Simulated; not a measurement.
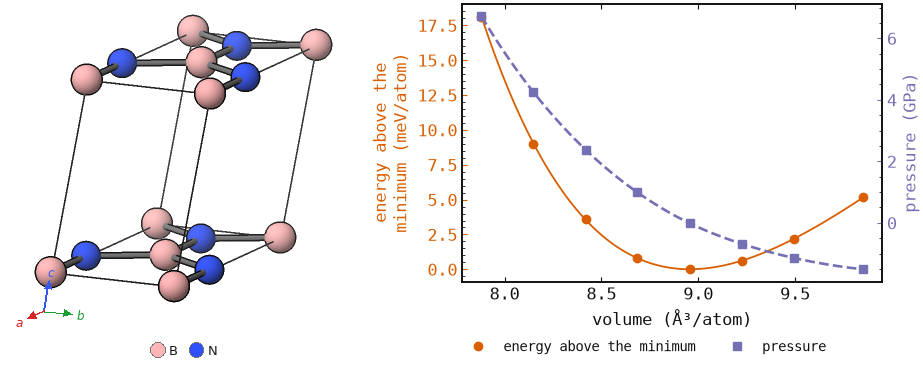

The picture above shows the energy above the minimum and pressure against volume for BN, space group Cm (No. 8). The conventional cell is drawn beside the plot.

Structure:
```
CELL_PARAMETERS angstrom
2.49560 0.00191 -0.22930
-1.23885 2.16640 0.22928
-0.92947 -0.90962 3.34823
ATOMIC_POSITIONS crystal
B 0.99104 0.99142 0.99385
N 0.65711 0.32446 0.99295
```

How it was computed, with an electronic-structure code: third-order Birch-Murnaghan fit to density functional energies at scaled volumes of the given relaxed cell, shape and atoms relaxed at each volume (as far as symmetry leaves them free); energies count from the fitted minimum; plane waves with PAW datasets, Γ-centred k mesh. Level: PBE with D3(BJ), no spin polarisation.

- wave cutoff: 420 eV
- k mesh: 12×12×12
- occupations: Gaussian
- smearing width: 0.02 eV

**How stiff is the solid, and where is its volume at rest?**

A third-order Birch–Murnaghan fit gives V0 = 8.96 Å³/atom, B0 = 27.7 GPa.

**Read off the course of the pressure.**

It falls from 6.72 GPa at volume 7.880 Å³/atom to −1.51 GPa at 9.850 Å³/atom, and changes sign near 8.95 Å³/atom.

Caveats: pressure derivative unusual; structure snapped to symmetry.

Timing: 7 of the runs behind this (PBE+D3(BJ) fixed-volume relaxation; inputs of 2 atoms) took 49 to 64 s of wall time each (median 57 s), on one thread of Arm Neoverse V1. Launch command: `dft run input.yaml --threads 1 --pin off --max-ram 2560MiB --backend cpu --events-out ev --progress --plain --runs-dir out`. The hosts were shared, so the times are rough. The program was a development build.
